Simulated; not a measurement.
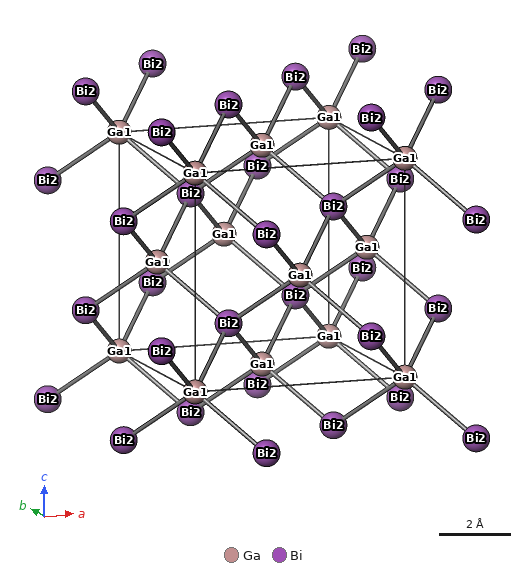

A crystal of GaBi (a generated structure, set up in F-43m), before the relaxation. A ball-and-stick model of the conventional cell (4 times the calculation's cell), seen slightly off an axis. Lengths and directions refer to the drawn axes.

Case: Sb → Bi on all its sites, cell and atoms relaxed.

Level of theory: DFT PBE, scalar-relativistic, plane waves, PAW.

The input:
```yaml
crystal:
  lattice:
    - [0.0, 3.1794855489, 3.1794855489]
    - [3.1794855489, 0.0, 3.1794855489]
    - [3.1794855489, 3.1794855489, 0.0]
  atoms:
    - { symbol: Ga, position: [0.0, 0.0, 0.0] }
    - { symbol: Bi, position: [0.75, 0.75, 0.75] }
basis:
  ecutwfc: 420
kpoints:
  mp_grid: { grid: [12, 12, 12] }
hamiltonian:
  xc: pbe
scf:
  occupations: { method: gaussian, width: 0.1 }
output:
  forces: true
  stress: true
  eigenvalues: true
relax:
  adjacent_minimum: "off"
  f_tol: 0.01
  max_steps: 60
  cell: { stress_tol: 0.1 }
```

Launched with:
```bash
dft run input.yaml --threads 1 --pin off --max-ram 2560MiB --backend cpu --events-out ev --progress --plain --runs-dir out
```

### What does the optimiser find from here?

The atoms keep their places relative to the cell (all moves are under 0.005 Å). The volume changes by +4.6 %, with a = b = c 6.359 → 6.454 Å (+1.5 %). Among the contacts that change: Ga1–Bi2 2.754 → 2.795 Å. The space group stays F-43m (No. 216). Over 2 accepted moves (3 points after the start) the energy falls by 7.3 meV per atom. All forces vanish by symmetry, so only the cell relaxes. Pressure: 1.71 GPa at the start and −0.05 GPa at the end. The SCF was repeated once at an unchanged geometry on a basis and grid sized afresh for the cell, which shifted the energy by 0.2 meV per atom at most. The run took 48 s on 1 thread of Intel(R) Xeon(R) Platinum 8375C CPU @ 2.90GHz (Ice Lake) (shared host), peak memory 0.49 GiB.

The end point in the same view:

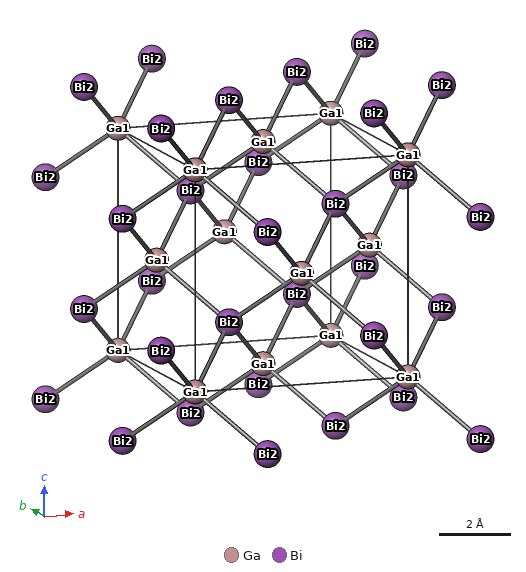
